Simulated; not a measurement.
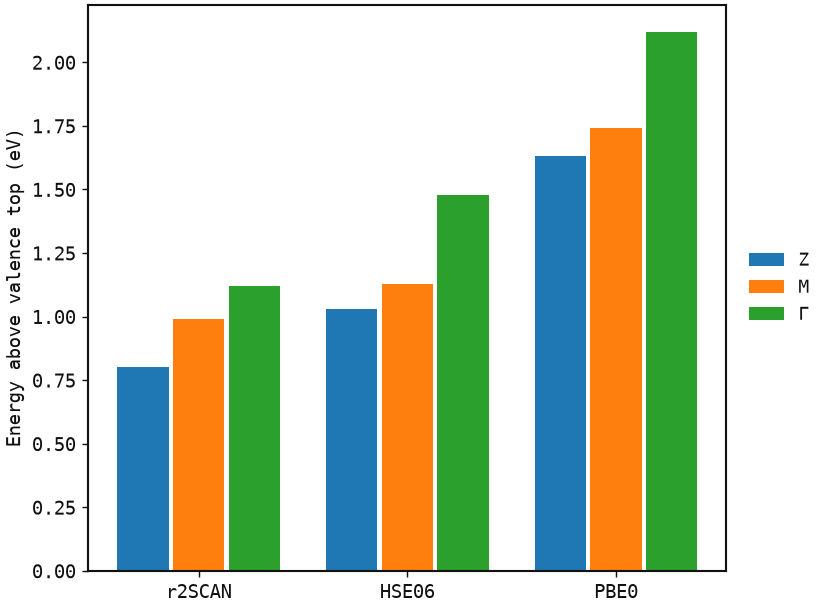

Lowest conduction level at each named k point, counted from the valence-band top at M, by several methods on one cell of TlSe, space group I4/mcm, 8 atoms in the primitive cell, relaxed with r2SCAN+rVV10; a = 8.022 Å, c = 7.028 Å (tetragonal axes). All runs are without spin-orbit coupling and carry no moments. In reduced coordinates of the cell that was run, Z is (0.442, 0.442, −0.442) and M is (−0.5, 0.5, 0.5). The smallest gap lies off these points.

Question: Does PBE0 shift these levels rigidly from r2SCAN?

Answer: The shifts are +0.83 eV at Z, +0.75 eV at M and +1.00 eV at Γ, and at points that aren't plotted +1.04 eV (X), +1.02 eV (N) and +1.01 eV (P): over the named points that both runs hold, a spread of 0.29 eV on a mean of 0.94 eV, so one shift describes them only roughly.

Question: How do the methods rank at Z?

Answer: From low to high: r2SCAN 0.80, HSE06 1.03, PBE0 1.63 eV.

Question: Do the methods agree on which of these conduction levels is lowest?

Answer: Yes: all put it at Z.

| method | program | Z (eV) | M (eV) | Γ (eV) |
| --- | --- | --- | --- | --- |
| r2SCAN | unnamed code | 0.80 | 0.99 | 1.12 |
| HSE06 | unnamed code | 1.03 | 1.13 | 1.48 |
| PBE0 | unnamed code | 1.63 | 1.74 | 2.12 |

Settings. r2SCAN: built-in PAW set, 6×6×6 k mesh, 500 eV cutoff, Fermi-Dirac smearing of 0.02 eV. HSE06: built-in PAW set, 4×4×4 k mesh, 420 eV cutoff, Fermi-Dirac smearing of 0.02 eV. PBE0: built-in PAW set, 4×4×4 k mesh, 420 eV cutoff, fixed occupations.

These are three of the 5 methods that were run on this cell. The PAW data sets were made with another functional. The cell comes from a database of computed structures, and whether it is the stable form of this composition wasn't checked. Spin-orbit coupling is left out, which matters for Tl and Se. Over all k points computed the smallest gap is 0.16 eV in r2SCAN, 0.48 eV in HSE06 and 1.06 eV in PBE0, from the valence top at M to the conduction bottom at a point off the named ones. In reduced coordinates of the cell that was run, X is (0, 0, 0.5), N is (0, 0.5, 0) and P is (0.25, 0.25, 0.25).

Wall-clock times with 8 atoms in the input: r2SCAN single point, 23 s on 2 threads; PBE0 single point, 2.5 min on one NVIDIA H100 GPU, with 2 threads; HSE06 single point, 2.6 min on one NVIDIA H100 GPU, with 2 threads. They ran on 2 threads of AMD EPYC 7R13 (Zen 3), plus one NVIDIA H100 GPU for 2 of the runs. The times give a sense of scale, and aren't a controlled comparison. The hosts were shared, so the times are rough. The program was a development build.
